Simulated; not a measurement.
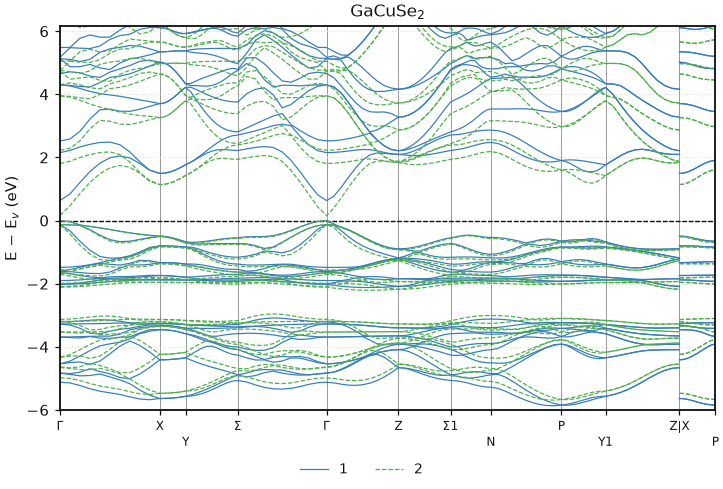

Band structures of chalcopyrite-type GaCuSe2, space group I-42d, 8 atoms in the primitive cell (a = 5.619 Å, c = 11.026 Å (tetragonal axes)), by two methods on the same cell. Each is counted from its own valence-band top.

Which curve is which? The methods: PBEsol, r2SCAN.

1 is r2SCAN; 2 is PBEsol. r2SCAN gives a gap of 0.63 eV along the path and PBEsol gives a gap of 0.16 eV along the path.

Settings. r2SCAN: built-in PAW, no spin polarisation, no spin-orbit coupling, 7×7×7 k mesh, 500 eV cutoff, Fermi-Dirac smearing of 0.05 eV. PBEsol: built-in PAW, no spin polarisation, no spin-orbit coupling, 7×7×7 k mesh, 420 eV cutoff, Fermi-Dirac smearing of 0.05 eV.

In reduced coordinates of the cell that was run, X is (0, 0, 0.5), Y is (−0.13, 0.13, 0.5), Σ is (−0.315, 0.315, 0.315), Z is (0.5, 0.5, −0.5), Σ1 is (0.315, 0.685, −0.315), N is (0, 0.5, 0), P is (0.25, 0.25, 0.25) and Y1 is (0.5, 0.5, −0.13). Spin-orbit coupling is left out, which matters for Se. The PAW data sets were made with another functional. LDA, GGA and most meta-GGA functionals understate gaps.

Wall times with 8 atoms in the input: PBEsol band structure, 54 s; r2SCAN band structure, 69 s. They ran on 4 threads of Intel Xeon Platinum 8259CL (Skylake/Cascade Lake). This isn't a like-for-like benchmark. The hosts were shared with other jobs. The program was a development build.
